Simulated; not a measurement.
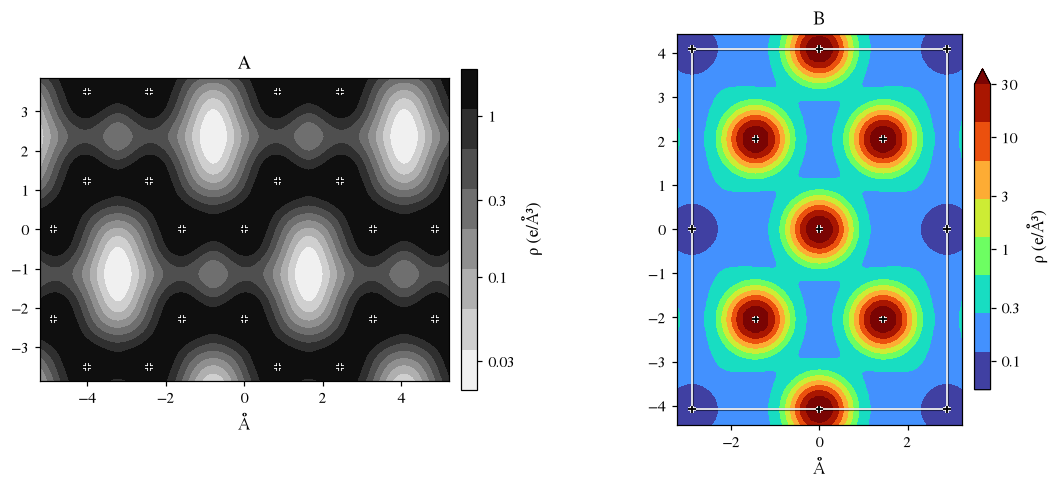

The valence charge density (pseudo) of 2 systems, each on a plane through atoms (crosses mark nuclei in the plane).

Method: DFT r2SCAN, scalar-relativistic, plane waves, PAW.

System 1: C, the (010) plane of the conventional cell. Space group Fmmm; a structure from a database of computed crystals, not necessarily the ambient phase; changed on purpose from its base cell (strain -0.0400 x Voigt [0, 0, 0, 1, 0, 0], atoms carried along).

```yaml
crystal:
  lattice:
    - [4.85822, 0.00000, 0.00000]
    - [0.00000, 4.76105, 4.76105]
    - [0.00000, -4.95538, 4.95538]
  atoms:
    - { symbol: C, position: [0.33727, 0.16273, 0.50000] }
    - { symbol: C, position: [0.83727, 0.16273, 0.00000] }
    - { symbol: C, position: [0.33727, 0.66273, 0.00000] }
    - { symbol: C, position: [0.83727, 0.66273, 0.50000] }
    - { symbol: C, position: [0.33727, 0.33727, 0.00000] }
    - { symbol: C, position: [0.83727, 0.33727, 0.50000] }
    - { symbol: C, position: [0.33727, 0.83727, 0.50000] }
    - { symbol: C, position: [0.83727, 0.83727, 0.00000] }
    - { symbol: C, position: [0.16273, 0.00000, 0.16273] }
    - { symbol: C, position: [0.66273, 0.00000, 0.66273] }
    - { symbol: C, position: [0.16273, 0.50000, 0.66273] }
    - { symbol: C, position: [0.66273, 0.50000, 0.16273] }
    - { symbol: C, position: [0.16273, 0.00000, 0.83727] }
    - { symbol: C, position: [0.66273, 0.00000, 0.33727] }
    - { symbol: C, position: [0.16273, 0.50000, 0.33727] }
    - { symbol: C, position: [0.66273, 0.50000, 0.83727] }
    - { symbol: C, position: [0.33727, 0.00000, 0.33727] }
    - { symbol: C, position: [0.83727, 0.00000, 0.83727] }
    - { symbol: C, position: [0.33727, 0.50000, 0.83727] }
    - { symbol: C, position: [0.83727, 0.50000, 0.33727] }
    - { symbol: C, position: [0.16273, 0.16273, 0.00000] }
    - { symbol: C, position: [0.66273, 0.16273, 0.50000] }
    - { symbol: C, position: [0.16273, 0.66273, 0.50000] }
    - { symbol: C, position: [0.66273, 0.66273, 0.00000] }
    - { symbol: C, position: [0.16273, 0.33727, 0.50000] }
    - { symbol: C, position: [0.66273, 0.33727, 0.00000] }
    - { symbol: C, position: [0.16273, 0.83727, 0.00000] }
    - { symbol: C, position: [0.66273, 0.83727, 0.50000] }
    - { symbol: C, position: [0.33727, 0.00000, 0.66273] }
    - { symbol: C, position: [0.83727, 0.00000, 0.16273] }
    - { symbol: C, position: [0.33727, 0.50000, 0.16273] }
    - { symbol: C, position: [0.83727, 0.50000, 0.66273] }
```

System 2: AlCu3, the (011) plane of the conventional cell. Space group Fm-3m; a cell that goes back to a database of computed crystals (as listed there, or changed since), not necessarily the ambient phase; computed without spin polarisation.

```yaml
crystal:
  lattice:
    - [5.78134, 0.00000, 0.00000]
    - [0.00000, 5.78134, 0.00000]
    - [0.00000, 0.00000, 5.78134]
  atoms:
    - { symbol: Al, position: [0.00000, 0.00000, 0.00000] }
    - { symbol: Al, position: [0.50000, 0.50000, 0.00000] }
    - { symbol: Al, position: [0.50000, 0.00000, 0.50000] }
    - { symbol: Al, position: [0.00000, 0.50000, 0.50000] }
    - { symbol: Cu, position: [0.50000, 0.00000, 0.00000] }
    - { symbol: Cu, position: [0.00000, 0.50000, 0.00000] }
    - { symbol: Cu, position: [0.00000, 0.00000, 0.50000] }
    - { symbol: Cu, position: [0.50000, 0.50000, 0.50000] }
    - { symbol: Cu, position: [0.25000, 0.25000, 0.25000] }
    - { symbol: Cu, position: [0.75000, 0.75000, 0.25000] }
    - { symbol: Cu, position: [0.75000, 0.25000, 0.75000] }
    - { symbol: Cu, position: [0.25000, 0.75000, 0.75000] }
    - { symbol: Cu, position: [0.75000, 0.25000, 0.25000] }
    - { symbol: Cu, position: [0.25000, 0.75000, 0.25000] }
    - { symbol: Cu, position: [0.25000, 0.25000, 0.75000] }
    - { symbol: Cu, position: [0.75000, 0.75000, 0.75000] }
```

**Match each panel to its system.**

Panel A is system 1, C: the plane holds C. C–C (1.58 Å): ρ is about 1.5 e/Å³ halfway. Panel B is system 2, AlCu3: the plane holds Al and Cu. Al–Cu (2.50 Å): ρ is about 0.28 e/Å³ halfway.

Wall times: r2SCAN single point (8 atoms), 10 s on 2 threads of Arm Neoverse V2; r2SCAN cell relaxation (4 atoms), 66 s on one thread of Intel Xeon Platinum 8259CL (Skylake/Cascade Lake). Launch command of the longer: `dft run input.yaml --threads 1 --pin off --max-ram 2560MiB --backend cpu --events-out ev --progress --plain --runs-dir out`. This isn't a like-for-like benchmark. The hosts were shared, so the times are rough. The program was a development build.
